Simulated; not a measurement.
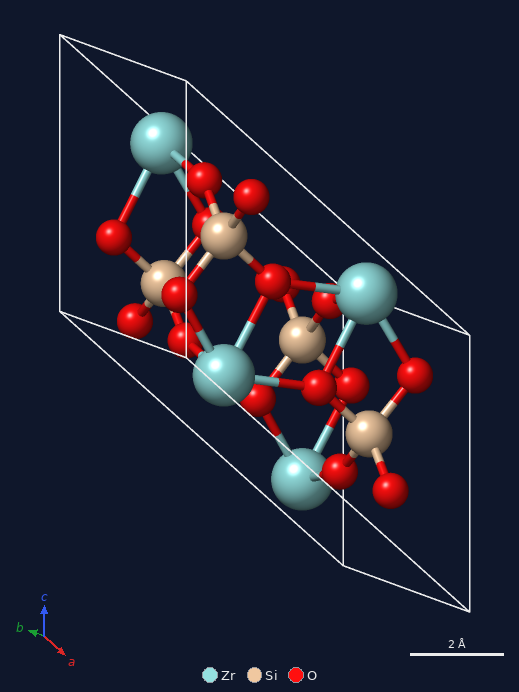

Crystal structure, ball-and-stick style, seen slightly off an axis. The conventional unit cell is outlined; an atom on or near a face, edge or corner is repeated at each equivalent position.

ZrSiO₄, space group C2 (No. 5), a = 8.98 Å, b = 6.78 Å, c = 6.05 Å, α = 90.00°, β = 131.92°, γ = 90.00°.

Computational set-up: DFT PBE, scalar-relativistic, plane waves, PAW, a basis cut at 420 eV, k-points about 0.23 Å⁻¹ apart, Gaussian smearing of 0.02 eV, no spin polarisation.

**What does the calculation say: metal or gapped?**

An insulator at this level, with a gap of 4.23 eV on the k-mesh (the true edges may lie between mesh points, so the gap can be somewhat smaller).

**State the hydrostatic pressure.**

The computed pressure is -0.6 GPa (stretched: it would shrink). The stress isn't hydrostatic: its largest component is 8.3 GPa in size.

The initial geometry was a structure as deposited in the Crystallography Open Database. The cell was then strained or its atoms displaced on purpose. A calculation with the program used it as input.

At this level of theory the cell isn't at rest (force components up to 3.6 eV/Å), so its distances can differ from those at equilibrium, the more so the softer the solid.

The PBE single point behind this (12 atoms in its input) took 32 s of wall time on 2 threads of Arm Neoverse V1, with a peak memory of 0.61 GiB. Command: `dft run input.yaml --threads 2 --pin off --max-ram 3584MiB --backend cpu --events-out ev --progress --plain --runs-dir out`. The host was shared, and the program was a development build.
